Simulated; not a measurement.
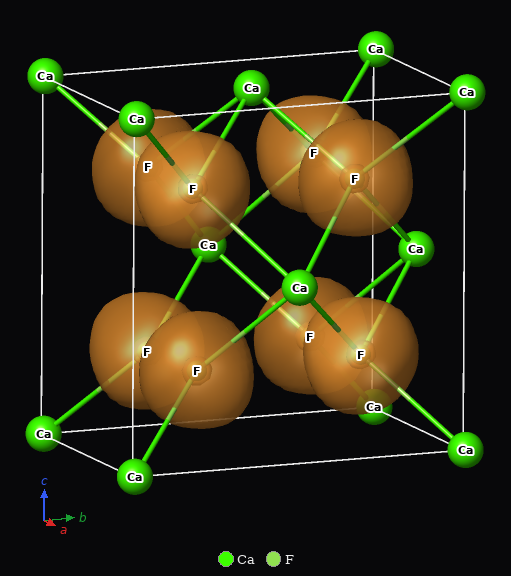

Figure. CaF2. Isosurface of the electron localisation function at 0.6 (orange), seen slightly off an axis. Core shells and regions of very low density are left out. Sticks mark near contacts.

Space group P1; changed on purpose from its base cell (all atoms moved at random (sigma 0.03 A a component), cell strained at random (sigma 0.05)); not relaxed (largest force 1.2 eV/Å); computed pressure about 21 GPa in this cell.

Method: DFT PBE, scalar-relativistic, plane waves, PAW.

**Where are the electrons localised?**

At this value the surface marks out eight regions wrapped around F (the valence shell of each), counted in one cell of 12 atoms. Regions shared between cells count once.

Values along some short contacts:
Ca–F (2.11 Å): the ELF peaks at about 0.80 in the valence shell of F, 0.6 Å from its nucleus, and drops to about 0.10 between the two atoms: a largely ionic contact. Ca–F (2.16 Å): the ELF is about 0.10 at the midpoint; a largely ionic contact.

**Does the calculation make it a metal, or give it a gap?**

It is gapped, with a Kohn–Sham gap of 7.8 eV at the computed k-points, an upper bound to the gap of this method.

Cost: the PBE single point behind this (12 atoms in its input) took 47 s of wall time on one thread of AMD EPYC 7R43 (Zen 3), with a peak memory of 0.51 GiB. The command was `dft run input.yaml --threads 1 --pin off --max-ram 2560MiB --backend cpu --events-out ev --progress --plain --runs-dir out`. The host was shared with other jobs. The program was a development build.
